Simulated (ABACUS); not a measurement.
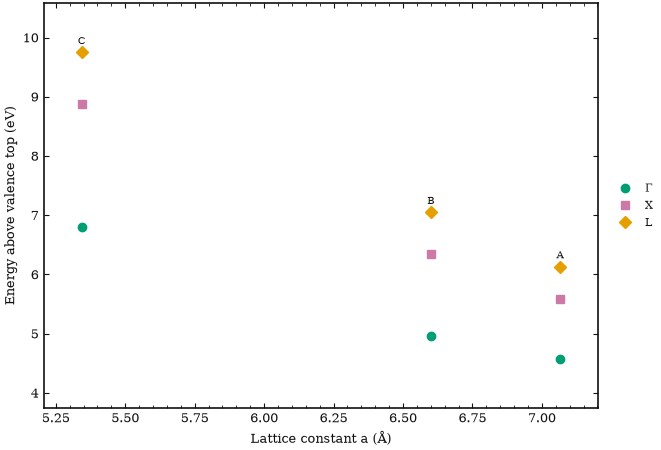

Lowest conduction level at each named k point, counted from the valence-band top at Γ, for three rocksalt crystals against the lattice constant, each in its database cell. All by ABACUS with r2SCAN, without spin-orbit coupling, no moments; potentials: SG15 ONCV 1.2 PBE.

Which letter is which compound? They are KI, KF and KBr.

A is KI; B is KBr; C is KF.

How does the value at Γ change from F to I?

KF 6.81, KBr 4.96 and KI 4.57 eV: it falls at each step to the heavier element.

With the valence top at Γ, which of these have their lowest conduction level there too?

KF, KBr and KI (direct among these points).

| compound | a (Å) | k mesh | Γ (eV) | X (eV) | L (eV) |
| --- | --- | --- | --- | --- | --- |
| KF | 5.344 | 6×6×6 | 6.81 | 8.89 | 9.75 |
| KBr | 6.600 | 4×4×4 | 4.96 | 6.34 | 7.05 |
| KI | 7.066 | 4×4×4 | 4.57 | 5.58 | 6.13 |

The potentials were made for another functional. LDA, GGA and most meta-GGA functionals understate gaps. Spin-orbit coupling is left out, which matters for I and Br. The cells aren't all at rest for this functional, so they lie at different pressures.

Run times: 3 timed runs behind this (r2SCAN band structure; inputs of 2 atoms) took 18 to 26 s of wall time each, on 4 MPI ranks of Intel Xeon 6975P-C (Granite Rapids) or Intel Xeon Platinum 8488C (Sapphire Rapids). Launch command of the longest: `OMP_NUM_THREADS=1 mpirun -np 4 abacus > log`. The hosts were shared with other jobs.
